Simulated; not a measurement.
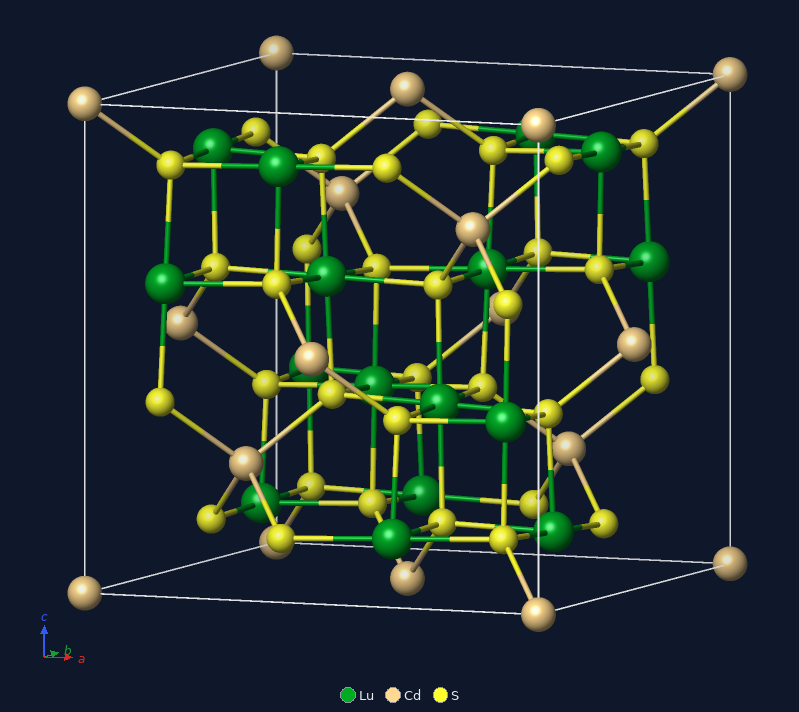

The crystal in a ball-and-stick representation, seen slightly off an axis. Lines trace the edges of the conventional unit cell.

Pairs joined by sticks: Cd–S up to 3.22 Å, Lu–S up to 3.37 Å (cut-off distances).

The composition is Lu2CdS4.

Structure type?

Spinel.

Which atoms are bonded to S?

Each S has three Lu and one Cd.

What is the coordination of Lu?

Each Lu has six S in an octahedral arrangement.

What extended units do the bonds make?

The bonds build a three-dimensional framework.

Its origin is a structure listed in the Materials Project. Earlier steps of the study may have refined or changed the cell and positions. An electronic-structure calculation with the program was run on it.

Cost: the run behind this (14 atoms in its input) needed 52 s (wall time) on one thread of Arm Neoverse V1. The host was shared with other jobs. The program was a development build.
